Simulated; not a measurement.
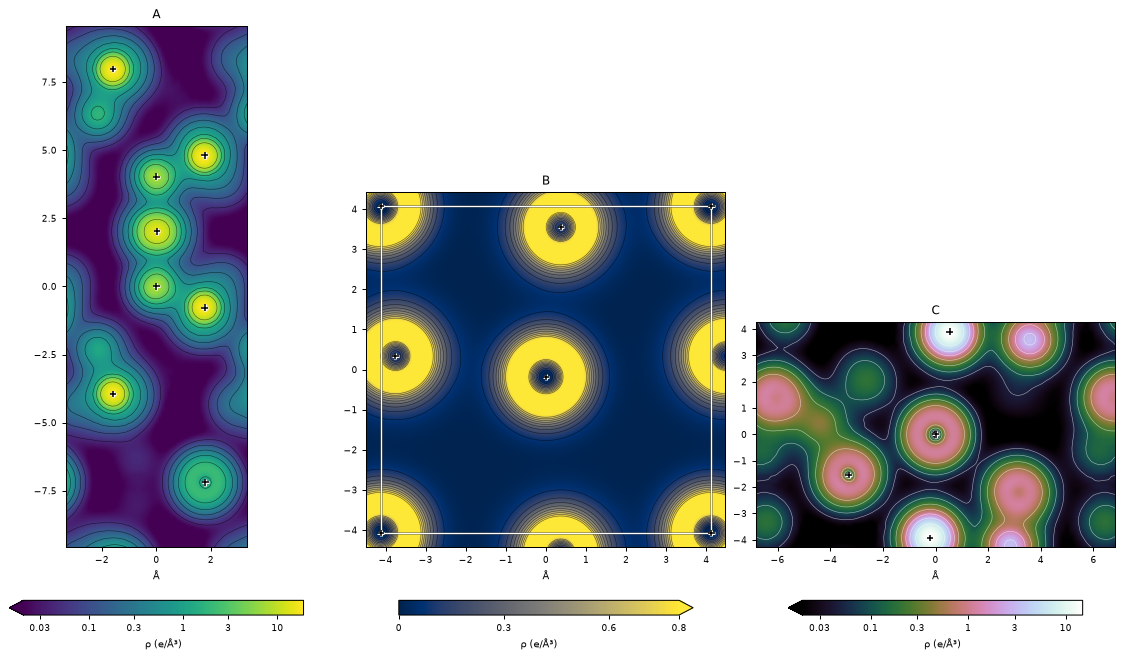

The valence charge density (pseudo) of 3 systems, each on a plane through atoms (crosses mark nuclei in the plane).

Theory: DFT, PBE, plane waves, PAW.

System 1: Cs2SnAu2S4, the (100) plane of the calculation cell. Space group Fddd; a cell that goes back to a database of computed crystals (as listed there, or changed since), not necessarily the ambient phase; started from the database structure prototype, which need not be the ambient phase.

```
Cs Sn S Au
1.0
     0.00000    7.24573   12.55457
     3.09232    0.00000   12.55457
     3.09232    7.24573    0.00000
Cs Sn S Au
4 2 8 4
Direct
  0.18067 0.18067 0.81933
  0.06933 0.06933 0.43067
  0.81933 0.81933 0.18067
  0.43067 0.43067 0.06933
  0.25000 0.25000 0.25000
  0.00000 0.00000 0.00000
  0.05171 0.83245 0.74760
  0.88177 0.50240 0.41755
  0.74760 0.36823 0.05171
  0.50240 0.88177 0.19829
  0.41755 0.19829 0.88177
  0.19829 0.41755 0.50240
  0.36823 0.74760 0.83245
  0.83245 0.05171 0.36823
  0.43743 0.43743 0.56257
  0.68743 0.68743 0.81257
  0.81257 0.81257 0.68743
  0.56257 0.56257 0.43743
```

System 2: RbAuI4O12, the (101) plane of the conventional cell. Space group C2; a cell that goes back to a database of computed crystals (as listed there, or changed since), not necessarily the ambient phase; started from the database structure prototype, which need not be the ambient phase.

```
CELL_PARAMETERS angstrom
14.01046 0.00000 0.19336
0.00000 5.95224 0.00000
-2.71223 0.00000 7.93440
ATOMIC_POSITIONS crystal
Rb 0.00000 0.03656 0.00000
Rb 0.50000 0.53656 0.00000
Au 0.00000 0.23742 0.50000
Au 0.50000 0.73742 0.50000
I 0.31795 0.96521 0.16392
I 0.81795 0.46521 0.16392
I 0.18205 0.46521 0.83608
I 0.68205 0.96521 0.83608
I 0.14820 0.53107 0.34140
I 0.64820 0.03107 0.34140
I 0.35180 0.03107 0.65860
I 0.85180 0.53107 0.65860
O 0.39938 0.71518 0.27189
O 0.89938 0.21518 0.27189
O 0.10062 0.21518 0.72811
O 0.60062 0.71518 0.72811
O 0.20064 0.87133 0.19144
O 0.70064 0.37133 0.19144
O 0.29936 0.37133 0.80856
O 0.79936 0.87133 0.80856
O 0.30321 0.84453 0.95713
O 0.80321 0.34453 0.95713
O 0.19679 0.34453 0.04287
O 0.69679 0.84453 0.04287
O 0.02606 0.61832 0.20693
O 0.52606 0.11832 0.20693
O 0.47394 0.11832 0.79307
O 0.97394 0.61832 0.79307
O 0.15444 0.67086 0.53794
O 0.65444 0.17086 0.53794
O 0.34556 0.17086 0.46206
O 0.84556 0.67086 0.46206
O 0.11169 0.23418 0.39560
O 0.61169 0.73418 0.39560
O 0.38831 0.73418 0.60440
O 0.88831 0.23418 0.60440
```

System 3: CsSnBr3, the (010) plane of the conventional cell. Space group Pnma; a cell that goes back to a database of computed crystals (as listed there, or changed since), not necessarily the ambient phase; started from the database structure prototype, which need not be the ambient phase.

Match each panel to its system.

Answer. Panel A is system 2, RbAuI4O12: the plane holds Rb, Au, I and O. Au–O (2.02 Å): the density is about 0.89 e/Å³ at the midpoint. Panel B is system 3, CsSnBr3: the plane holds Cs and Br. Cs–Br (3.75 Å): ρ is about 0.06 e/Å³ halfway. Panel C is system 1, Cs2SnAu2S4: the plane holds Cs, S and Au.

Wall times: PBE band structure (2 runs, 18 to 20 atoms), 6.1 to 8 s each; PBE relaxation (18 atoms), 1.8 min. They ran on one NVIDIA H100 GPU, with 4 threads of AMD EPYC 7R13 (Zen 3). Each time covers all that its run computed. The hosts were shared, and the program was a development build.
